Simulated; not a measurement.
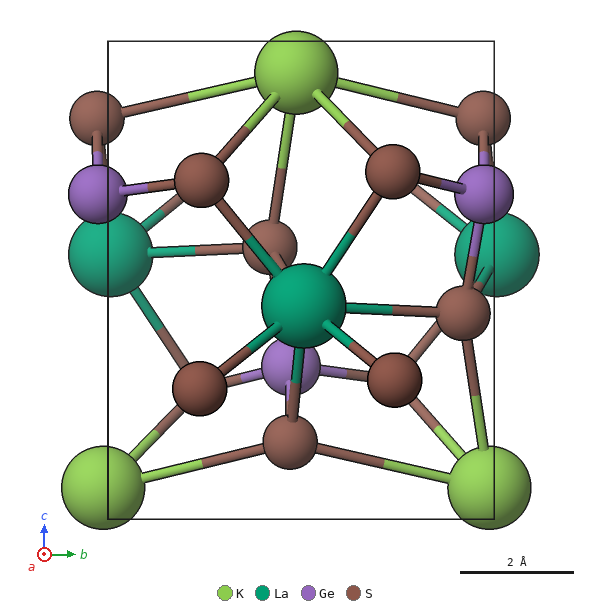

Shown here is a ball-and-stick view of the crystal, taken along the a axis. Atoms at the boundary of the conventional unit cell (the box) are drawn once for each face, edge or corner they touch.

The box has a = 6.771 Å, b = 6.842 Å, c = 8.855 Å, α = 90.00°, β = 106.85°, γ = 90.00°.

Bonding distances used: Ge–S up to 2.82 Å, K–S up to 4.00 Å, La–S up to 3.72 Å (cut-off distances).

The composition is KLaGeS₄.

Q: To which atoms is each Ge bonded?

A: Four S in a distorted tetrahedral arrangement at about 2.2 Å.

Q: What is the topology of the bonding, in broad terms?

A: With all bonds counted the structure is a three-dimensional framework. Leaving out the bonds to K, what remains is LaGeS4 layers parallel to (001).

The structure comes from a structure listed in the Materials Project. The picture shows the end point of a geometry optimisation with the program, DFT, PBE, plane waves, PAW.

Cost: the PBE relaxation behind this (14 atoms in its input) needed 42 s (wall time) on one NVIDIA H100 GPU, with 2 threads of AMD EPYC 7R13 (Zen 3). The host was shared, so the time is rough. The program was a development build.
